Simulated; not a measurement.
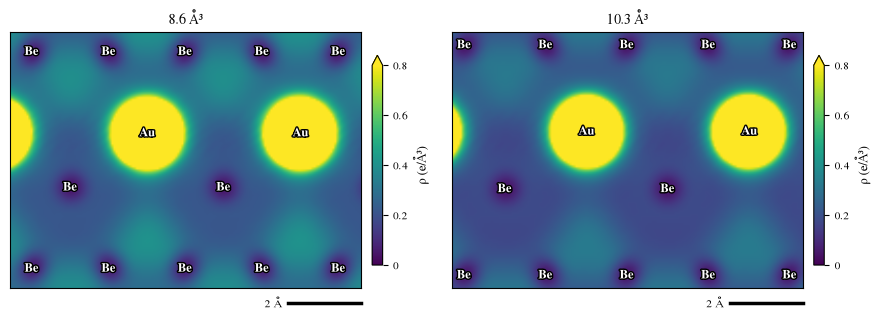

Be5Au. The valence charge density (pseudo) of cells scaled evenly to different volumes (given per atom above each panel), on the (011̄) plane of each (indices in the axes of the cell below), at one length scale and on one colour scale.

Computed without spin polarisation.

All numbers below come from DFT r2SCAN, scalar-relativistic, plane waves, PAW.

In a PAW calculation such maps are meaningful between the atoms, not at the nuclei.

The largest cell:

```
Be Au
1.0
     0.00000    3.14024    3.14024
     3.14024    0.00000    3.14024
     3.14024    3.14024    0.00000
Be Au
5 1
Direct
  0.37515 0.87454 0.37515
  0.37515 0.37515 0.87454
  0.37515 0.37515 0.37515
  0.87454 0.37515 0.37515
  0.75000 0.75000 0.75000
  0.00000 0.00000 0.00000
```

| volume (Å³/atom) | Be–Be contact in the plane (Å) | ρ at its midpoint (e/Å³) | pressure (GPa) | 
| --- | --- | --- | --- |
| 8.62 | 2.098 | 0.329 | 15.8 | 
| 8.89 | 2.118 | ? | ? | 
| 10.32 | 2.223 | 0.272 | −10.8 | 

Q: Estimate the missing row, and compare with the calculation.

A: Over the known rows ln ρ falls by 1.52 per Å of Be–Be distance (the line through the two), which gives 0.319 e/Å³ at 2.118 Å; the calculation gives 0.319 e/Å³. For the pressure, a straight line in volume between the neighbouring rows gives 11.6 GPa; the calculation gives 9.9, lower because pressure rises ever faster on compression.

Cost: 3 timed runs behind this (r2SCAN relaxation; inputs of 6 atoms) needed 15 to 17 s of wall time each, on one thread of Intel Xeon 6975P-C (Granite Rapids). Launch command: `dft run input.yaml --threads 1 --pin off --max-ram 2560MiB --backend cpu --events-out ev --progress --plain --runs-dir out`. The hosts were shared, and the program was a development build.
